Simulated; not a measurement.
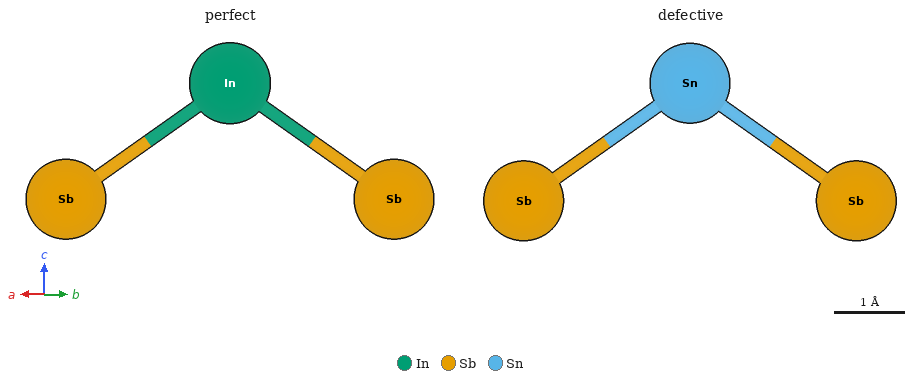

Left: perfect InSb. Right: the same region with one point defect, after relaxing the atoms in a supercell of 32 sites. The picture is a ball-and-stick view of the atoms within 4.6 Å of one point, in a slice 3.4 Å thick across the line of sight, seen along [110].

These are results of DFT PBE, scalar-relativistic, plane waves, PAW, not measurements. Set-up: plane-wave cutoff 420 eV; k-point mesh 3 × 3 × 3; occupations gaussian; smearing width 0.1 eV; no spin polarisation. The cell is small and the k-mesh coarse, so the numbers are rough. The axes drawn are those of the host's conventional cell.

Which defect is it?

Answer. An indium atom is replaced by tin.

The charge state of the cell is 0.

How does the lattice respond?

Answer. In the host the In atom has 4 Sb at 2.87 Å; the Sn atom ends with 4 Sb at 2.91 Å. Of the host's atoms, an antimony atom moves furthest from its site, by 0.04 Å. Relaxing the atoms from the host's sites lowers the energy by 0.03 eV. At a tolerance of 0.02 Å the relaxed supercell has space group I-43m.

Wall time of the runs with 32 atoms in the input, where recorded: PBE single point, 50 s on 4 threads of Intel Xeon Platinum 8259CL (Skylake/Cascade Lake); PBE relaxation, 2.5 min on 4 threads of AMD EPYC 7B13 (Zen 3). This isn't a like-for-like benchmark. The machines were shared, and the program was a development build.
